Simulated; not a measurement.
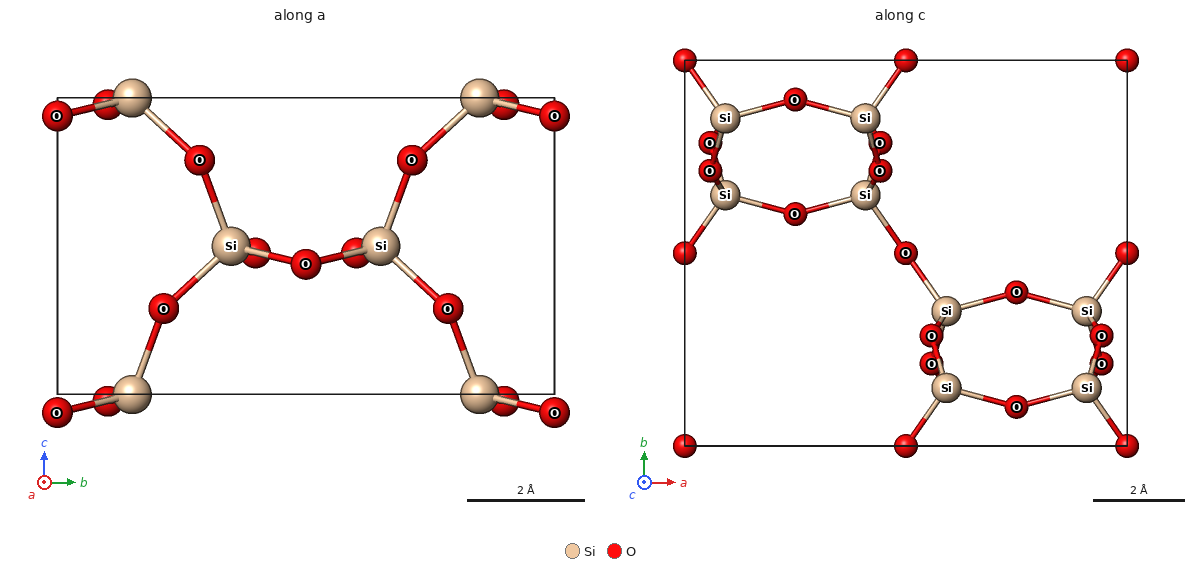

Drawn in the ball-and-stick manner and seen along the a axis and along the c axis. The outline marks the conventional unit cell.

SiO2, space group Ima2 (No. 46), a = 9.79 Å, b = 8.53 Å, c = 5.09 Å, α = 90.00°, β = 90.00°, γ = 90.00°.

Run with DFT LDA, scalar-relativistic, plane waves, PAW and these settings: plane-wave cutoff 420 eV, k-points about 0.24 Å⁻¹ apart, Gaussian smearing of 0.02 eV, no spin polarisation.

Does it come out as a metal, or with a gap?

An insulator at this level, with a gap of 5.68 eV on the k-mesh (the true edges may lie between mesh points, so the gap can be somewhat smaller).

Would the cell expand or shrink if it could?

The computed pressure is 0.0 GPa, close to zero.

Provenance: a structure listed in the Materials Project. Earlier steps of the study, as a rule a relaxation of our own, may have changed the cell and positions, so they can lie some per cent off the listed ones. It was run through an electronic-structure code as a DFT input.

Run time: a run of the LDA single point behind this (12 atoms in its input) needed 18 s on 2 threads of Arm Neoverse V1, with a peak memory of 0.57 GiB. The host was shared with other jobs. The program was a development build.
